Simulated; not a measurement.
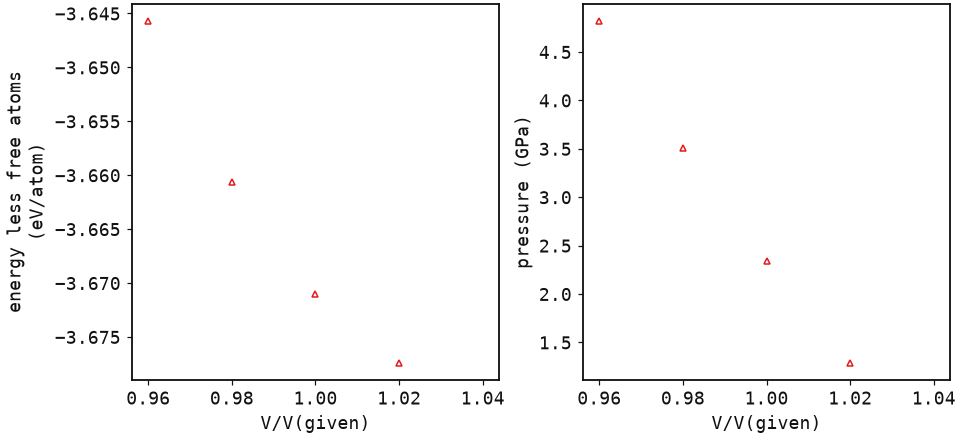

Plotted: energy less free atoms and pressure against V/V(given) for GaSb, space group F-43m (No. 216).

Structure:
```cif
data_structure
_symmetry_space_group_name_H-M 'P 1'
_symmetry_Int_Tables_number 1
_cell_length_a 4.3261
_cell_length_b 4.3261
_cell_length_c 4.3261
_cell_angle_alpha 60.000
_cell_angle_beta 60.000
_cell_angle_gamma 60.000
_cell_volume 57.25
loop_
_atom_site_label
_atom_site_type_symbol
_atom_site_fract_x
_atom_site_fract_y
_atom_site_fract_z
_atom_site_occupancy
Ga1 Ga 0.00000 0.00000 0.00000 1
Sb1 Sb 0.75000 0.75000 0.75000 1
```

Computed with an electronic-structure code: periodic Kohn-Sham DFT of a crystal at fixed atoms, scaled to the stated factor times the given cell; pressure positive in compression, energy less spherical unpolarised free atoms. Level: PBE.

- method: all-electron LAPW
- relativity: scalar
- k mesh: 12×12×12
- occupations: Fermi–Dirac
- smearing width: 0.08 eV
- basis error target: 1 (meV/atom)
- nucleus: Gaussian

V(given) is 28.62 Å³/atom.

The point at V/V(given) 1.04 is left out of the plot. What does the calculation give there?

```
V/V(given)  energy less free atoms (eV/atom)  pressure (GPa)
      1.04                           -3.6803           0.347
```

Note: no spin-orbit coupling on heavy atoms; small gap, it may come from the mesh; the volumes run don't bracket the minimum of the energy, so any equilibrium value is extrapolated.

Time and hardware: 5 timed runs behind this (inputs of 2 atoms) took 31 to 41 s of wall time each (median 32 s), on one thread of Arm Neoverse V2. Launch command: `dft run input.yaml --threads 1 --pin off --max-ram 2048MiB --backend cpu --events-out ev --progress --plain --runs-dir out`. The hosts were shared, so the times are rough. The program was a development build.
